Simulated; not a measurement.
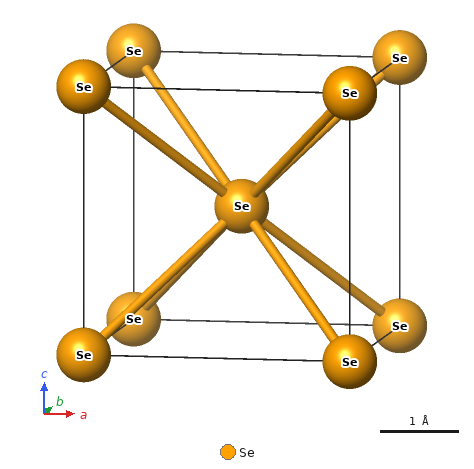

Ball-and-stick representation of a periodic structure, projected slightly off an axis. The edges of the conventional unit cell are marked.

Bonds are drawn for Se–Se up to 3.47 Å (cut-off distances).

What is the cell content?

Answer. 2 (selenium), counting shared atoms by their share.

State the lattice type.

Answer. Body-centred cubic.

Space group?

Answer. Im-3m (No. 229), with Se on 2a.

Identify the structure type.

Answer. Body-centred cubic (W type).

The initial geometry was a structure listed in the Materials Project. The cell was then strained or its atoms displaced on purpose. A calculation with the program used it as input.

Cost: the r2SCAN single point behind this took 14 s of wall time on one thread (processor not recorded). The program was a development build.
